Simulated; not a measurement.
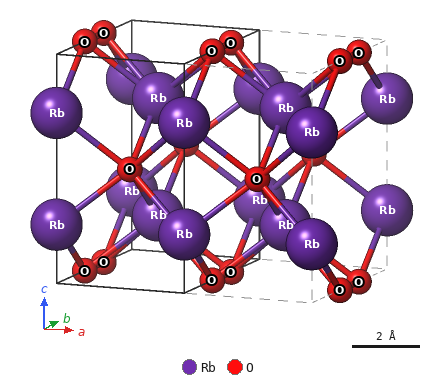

An orthographic ball-and-stick view of the structure, slightly off an axis. The solid frame is a single conventional unit cell within a 2×1×1 block. Cell: a = 4.180 Å, b = 5.988 Å, c = 7.064 Å, α = 90.00°, β = 90.00°, γ = 90.00°.

The structure is one of RbO. Space group: Immm (No. 71). Lattice: body-centred orthorhombic. One cell contains 4 Rb, 4 O, 8 atoms in all. By contacts within bonding range, the coordination numbers are Rb 6 and O 7.

The starting point was a structure listed in the Materials Project. Earlier steps of the study may have refined or changed the cell and positions. A calculation with the program used it as input.

Run time: the LDA single point behind this took 4.3 s of wall time on 2 threads of Intel Xeon Platinum 8488C (Sapphire Rapids). Shared host; development build.
